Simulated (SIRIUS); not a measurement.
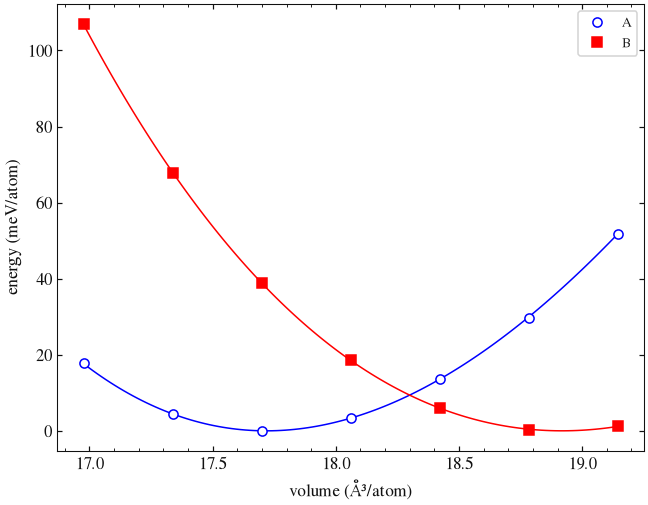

The figure compares two calculations of the energy against volume, each curve from its own zero. The first is for HfPd, space group Pm-3m (No. 221).

The cell holds 2 atoms.

Computed with SIRIUS 7.12.0: all-electron LAPW DFT, no spin polarisation; energies at scaled volumes of the given cell, shape and fractions fixed, counted from the fit's minimum, third-order Birch-Murnaghan fit. Level: RPBE.

k mesh 8×8×8; occupations Fermi–Dirac; smearing width 0.05 eV; potentials all electron FP LAPW; program settings basis apw+lo standard, gk cutoff 3.47 1/bohr, pw cutoff 20 1/bohr.

In the second, the level changes from RPBE to AM05. The second calculation uses k mesh 8×8×8.

Which of A and B is the second calculation, and what did the change do?

Answer. A. The equilibrium volume falls from 18.92 to 17.72 Å³/atom (−6.3 %) and the bulk modulus rises from 140 to 168 GPa (+20 %).

V0 and the bulk modulus come from third-order Birch–Murnaghan fits.

Wall time of the runs with 2 atoms in the input: AM05 equation of state, 11 min; RPBE equation of state, 12 min. They ran on one thread of Arm Neoverse V1. The times give a sense of scale, and aren't a controlled comparison. The hosts were shared with other jobs, which can slow a run.
